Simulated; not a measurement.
**Cu: density, localisation and related maps**

Input file:

```
crystal:
  lattice:
    - [1.21846369, -3.9763780104, 0.0]
    - [1.21846369, 3.9763780104, 0.0]
    - [0.0, 0.0, 2.4754955235]
  atoms:
    - { symbol: Cu, position: [0.13386665, 0.86613335, 0.25], spin: 0.6 }
    - { symbol: Cu, position: [0.86613335, 0.13386665, 0.75], spin: 0.6 }
magnetization:
  spin_polarized: true
  initial_magnetization: 1.2
  spin_locking: { lock_magnetization: hard }
kpoints:
  mp_grid: { grid: [14, 14, 13] }
scf:
  occupations: { method: fermi_dirac, width: 0.05 }
  lower_state_search: "off"
hamiltonian:
  xc: pbe
  pseudopotentials: { kind: paw }
output:
  forces: true
  stress: true
  eigenvalues: true
  write_density: true
  write_potential: true
  elf: true
  volumetric_format: npy
```

Run with:

```sh
dft run input.yaml --threads 1 --pin off --max-ram 3072MiB --backend cpu --events-out ev --progress --plain --runs-dir out
```

Below, planes, directions and counts refer to the conventional cell (a = 2.44 Å, b = 7.95 Å, c = 2.48 Å, α = 90.00°, β = 90.00°, γ = 90.00°).

Space group Cmcm; a cell that goes back to a database of computed crystals (as listed there, or changed since), not necessarily the ambient phase; computed pressure about 12 GPa in this cell; spin-polarised.

Level of theory: DFT, PBE, PAW with the program's default frozen-core files, scalar-relativistic.

In a PAW calculation such maps are meaningful between the atoms, not at the nuclei.

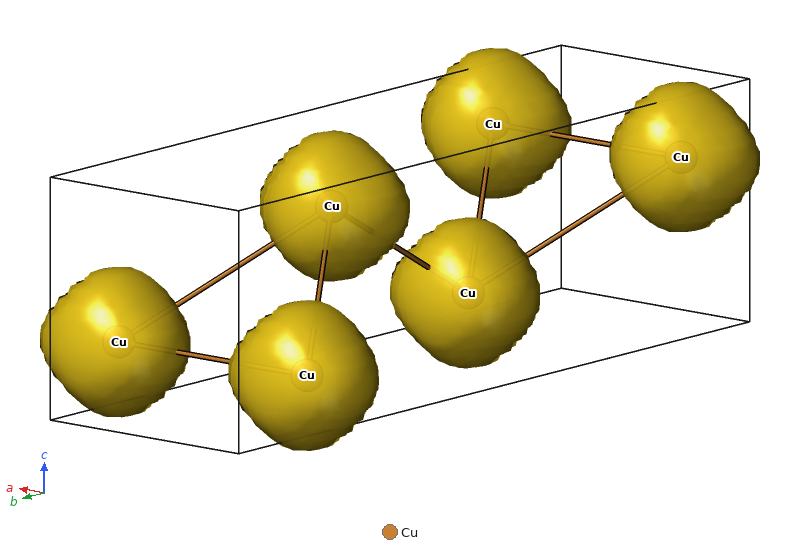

Figure 1. Isosurfaces of the magnetisation density (up minus down) at +0.05 (yellow) and −0.05 e/Å³ (cyan), seen at an oblique angle. Sticks mark near contacts.

Question: Describe the spin distribution.

Answer: The largest spin moments sit on Cu: +0.4 μB (×4) in one cell of 4 atoms: parallel moments (a ferromagnetic arrangement) in this solution. The cell of the calculation (2 atoms) carries 1.2 μB of net spin moment. Only one sign reaches the isovalue.

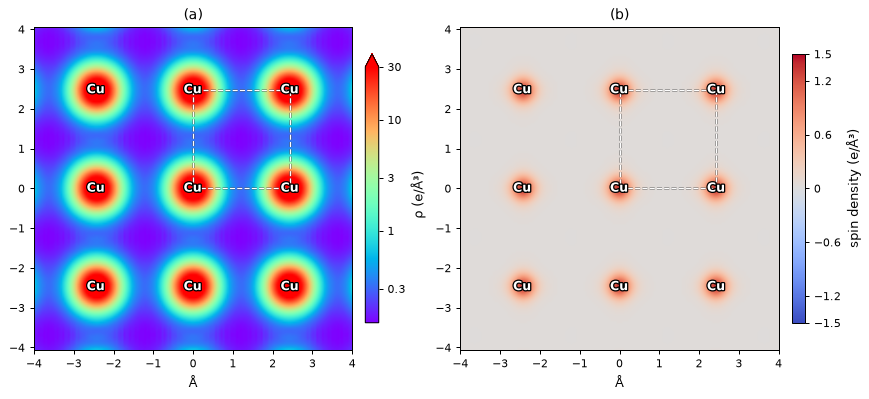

Figure 2. (a) valence pseudo-density; (b) spin density on the (010) plane of the conventional cell.

Question: What does the map show?

Answer: The plane passes through Cu nuclei. Cu–Cu (2.44 Å): ρ at the midpoint is about 0.31 e/Å³. Between the atoms the lowest density in this plane is 0.15 e/Å³.

Question: Metal or insulator at this level of theory?

Answer: It is gapless in this calculation (a metal or semimetal).

Time and hardware: the run behind this (2 atoms in its input) needed 43 s on one thread of Arm Neoverse V2, with a peak memory of 0.55 GiB. The host was shared with other jobs. The program was a development build.
